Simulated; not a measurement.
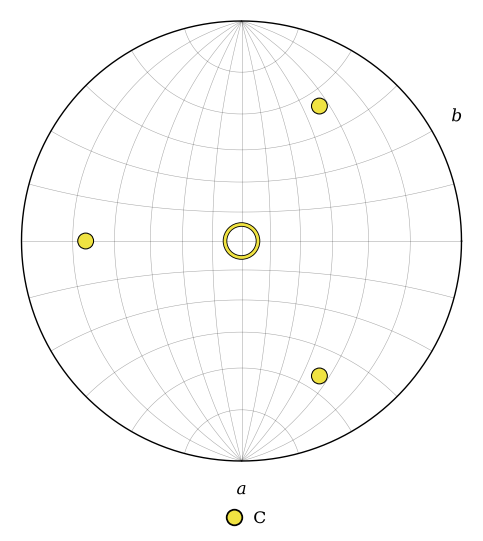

For SiC, the geometry relaxed with the program, DFT, PBE, plane waves, PAW: directions from one silicon atom at (1/3, 2/3, 0.833) to its bonded neighbours, in stereographic projection down c (filled: above the plane of the page or in it, open: below). Symmetry computed with spglib at a tolerance of 0.002 Å; standard conventional cell.

Neighbours are counted up to 2.17 Å for C.

```
Si C
1.0
     3.09500    0.00000    0.00000
    -1.54750    2.68035    0.00000
     0.00000    0.00000   15.18657
Si C
6 6
Direct
  0.33333 0.66667 0.83299
  0.66667 0.33333 0.33299
  0.66667 0.33333 0.66650
  0.33333 0.66667 0.16650
  0.00000 0.00000 0.49972
  0.00000 0.00000 0.99972
  0.00000 0.00000 0.87437
  0.00000 0.00000 0.37437
  0.33333 0.66667 0.70800
  0.66667 0.33333 0.20800
  0.66667 0.33333 0.54151
  0.33333 0.66667 0.04151
```

How many neighbours are there, and at what angles?

4: 3 C at 1.89 Å, 1 C at 1.90 Å. Angles between bonds: 109° (3×), 110° (3×).

What is the site's symmetry in the crystal?

Point group 3m (C3v), order 6: one threefold axis, three mirror planes. In P6_3mc (No. 186) this is Wyckoff position 2b.

Time and hardware: the PBE relaxation behind this (12 atoms in its input) took 28 s (wall time) on 4 threads of Arm Neoverse V2, with a peak memory of 0.54 GiB. The command was `dft run input.yaml --threads 4 --pin off --max-ram 7372MiB --backend cpu --events-out ev --progress --plain --runs-dir out`. The host was shared with other jobs. The program was a development build.
